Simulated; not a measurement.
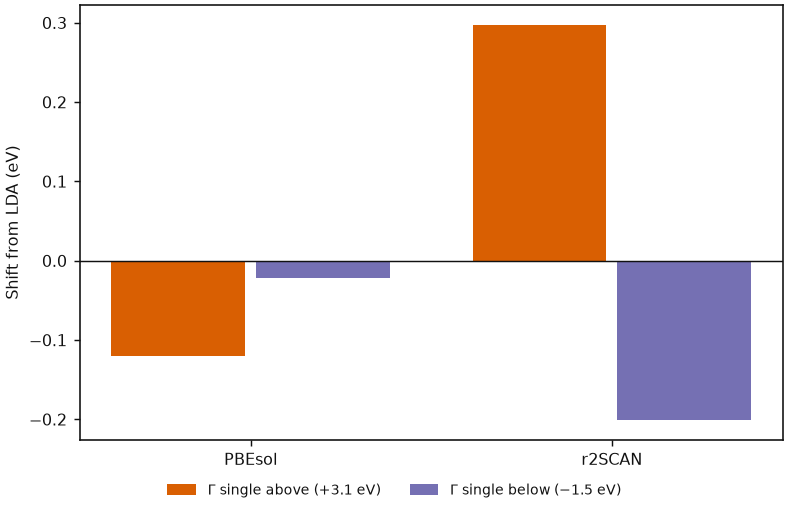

Levels near the Fermi level of Ge, space group Fmmm, 4 atoms in the primitive cell (a = 5.87 Å, b = 5.75 Å, c = 3.90 Å, α = 72.06°, β = 68.71°, γ = 39.23°), a metal, by three methods on one cell, as shifts from LDA. Each level is counted from the Fermi level of its run and named by k point, degeneracy (spin aside) and side; the legend gives its LDA energy. The cell is at −5 GPa in LDA.

> Which method departs most from LDA, and how?

r2SCAN: it moves Γ single above by +0.30 eV and Γ single below by −0.20 eV. At these levels the other method stays within 0.12 eV of LDA.

```csv
method,Γ single above (eV),Γ single below (eV)
LDA,3.06,−1.52
PBEsol,2.94,−1.55
r2SCAN,3.35,−1.73
```

Settings. LDA: all-electron LAPW, 7×7×7 k mesh, Fermi-Dirac smearing of 0.05 eV. PBEsol: all-electron LAPW, 7×7×7 k mesh, Fermi-Dirac smearing of 0.05 eV. r2SCAN: all-electron LAPW, 7×7×7 k mesh, Fermi-Dirac smearing of 0.05 eV. No run carries moments or holds spin-orbit coupling.

The k mesh is thin for a metal, so its Fermi level is uncertain. This isn't the form of Ge at room conditions, which is diamond. The Fermi levels are those of this mesh and smearing.

Wall time of the runs with 4 atoms in the input: PBEsol band structure, 33 s on 2 threads of Arm Neoverse V2; LDA band structure, 46 s on 2 threads of Arm Neoverse V1; r2SCAN band structure, 52 s on 2 threads of Arm Neoverse V1. This isn't a like-for-like benchmark. The hosts were shared, and the program was a development build.
